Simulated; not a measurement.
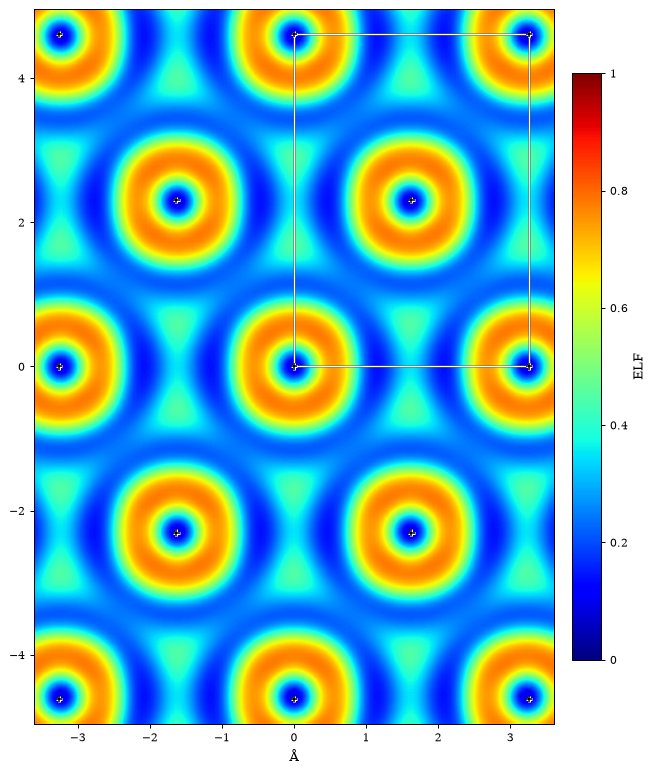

The ELF on a plane through atoms (crosses mark nuclei in the plane).

All numbers below come from Kohn-Sham DFT of a periodic cell, PBE, built-in PAW.

Candidates:
A. CdSe, a = 6.06 Å, b = 6.06 Å, c = 6.06 Å, α = 90.00°, β = 90.00°, γ = 90.00°. Space group F-43m; a cell that goes back to a database of computed crystals (as listed there, or changed since), not necessarily the ambient phase; computed pressure about 4 GPa in this cell.
B. Co, a = 2.47 Å, b = 2.47 Å, c = 4.02 Å, α = 90.00°, β = 90.00°, γ = 120.00°. Space group P6₃/mmc; a cell that goes back to a database of computed crystals (as listed there, or changed since), not necessarily the ambient phase; computed pressure about 5 GPa in this cell; spin-polarised.
C. Nb, a = 3.26 Å, b = 3.26 Å, c = 3.26 Å, α = 90.00°, β = 90.00°, γ = 90.00°. Space group Im-3m; computed pressure about 9 GPa in this cell.

Q: Which candidate gave the map?

A: Candidate C: Nb on the (101) plane of the conventional cell, which holds Nb. Nb–Nb (2.82 Å): the ELF is about 0.25 at the midpoint: no localised pair shows between them.

Timing: 3 timed runs behind this (PBE single point) took 1.1 to 5.3 s of wall time each, on 1 to 2 threads of Arm Neoverse V1 or Intel Xeon at 2.3 GHz. Launch command of the longest: `dft run input.yaml --threads 1 --pin off --max-ram 3584MiB --backend cpu --events-out ev --progress --plain --runs-dir out`. The hosts were shared with other jobs. The program was a development build.
